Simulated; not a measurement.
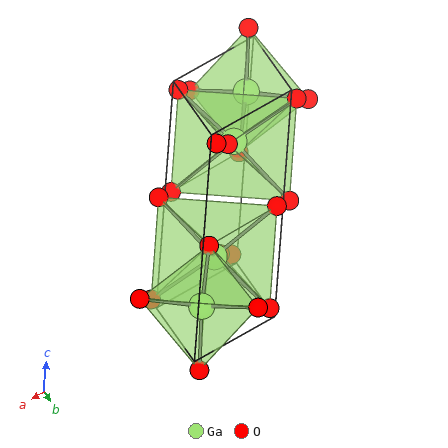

System: Ga₂O₃, space group C2/m (No. 12). The picture shows the cell.

Starting cell:
```
CELL_PARAMETERS angstrom
6.12784 -1.51953 0.00253
6.12784 1.51953 0.00253
-1.38839 0.00000 5.63998
ATOMIC_POSITIONS crystal
Ga 0.09052 0.09052 0.79479
Ga 0.90948 0.90948 0.20521
Ga 0.65873 0.65873 0.31448
Ga 0.34127 0.34127 0.68552
O 0.16421 0.16421 0.10916
O 0.83579 0.83579 0.89084
O 0.17334 0.17334 0.56352
O 0.82666 0.82666 0.43648
O 0.49629 0.49629 0.25624
O 0.50371 0.50371 0.74376
```

Calculation: all atoms of one element of a crystal moved along a line, all else fixed, by plane-wave density functional theory with PAW datasets, free energies less that of the undisturbed cell; scalar-relativistic. Level: r2SCAN, no spin polarisation.

```
       setting                                             value
   wave cutoff                                            500 eV
        k mesh                                             8×8×4
   occupations                                          Gaussian
smearing width                                           0.05 eV
       k shift                            (0, 0, 0) (mesh steps)
         start                                           relaxed
 moved element                                                Ga
     direction  (0.5774, 0.5774, 0.5774) (Cartesian unit vector)
```

The points at displacement −0.075, −0.025, 0.05 and 0.1 follow from computed ones by symmetry.

Predict the energy change and force along the direction (sum over moved atoms) against displacement. The displacement takes the values −0.1000, −0.0750, −0.0500, −0.0250, 0.0000, 0.0125, 0.0250, 0.0375, 0.0500, 0.0625, 0.0750, 0.0875, 0.1000 Å.

The energy rises on both sides of the starting structure, which is therefore the lowest of these points. The energy change is 0.2703 eV/cell at displacement −0.1000 Å and 0.2703 eV/cell at 0.1000 Å; the lowest computed point is at displacement 0.0000 Å (0.0000 eV/cell). The force along the direction (sum over moved atoms) falls from 5.5 eV/Å at displacement −0.1000 Å to −5.5 eV/Å at 0.1000 Å, and changes sign near 0.000 Å. The harmonic force constant k (E = k x²/2 near the start) is 53.6 eV/Å².

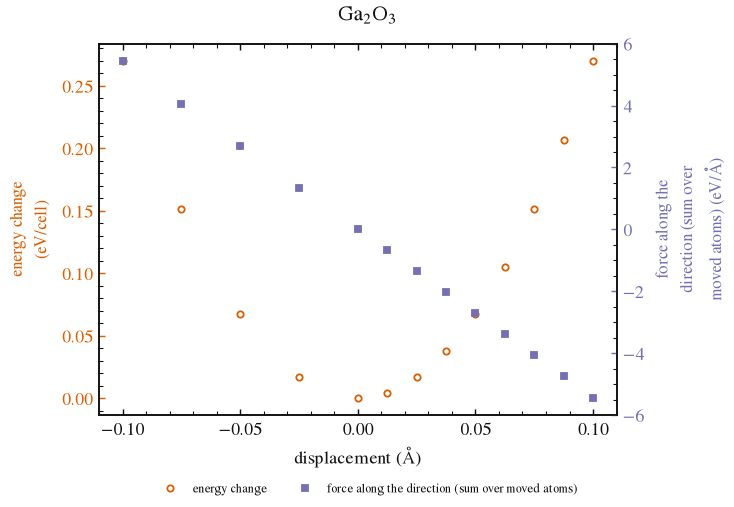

Cost: 9 of the runs behind this (r2SCAN single point; inputs of 10 atoms) needed 33 to 58 s of wall time each (median 34 s), on 2 threads of Intel Xeon 6975P-C (Granite Rapids) or Intel Xeon at 2.5 GHz (Skylake/Cascade Lake). Launch command: `dft run input.yaml --threads 2 --pin off --max-ram 5120MiB --backend cpu --events-out ev --progress --plain --runs-dir out`. The hosts were shared with other jobs. The program was a development build.
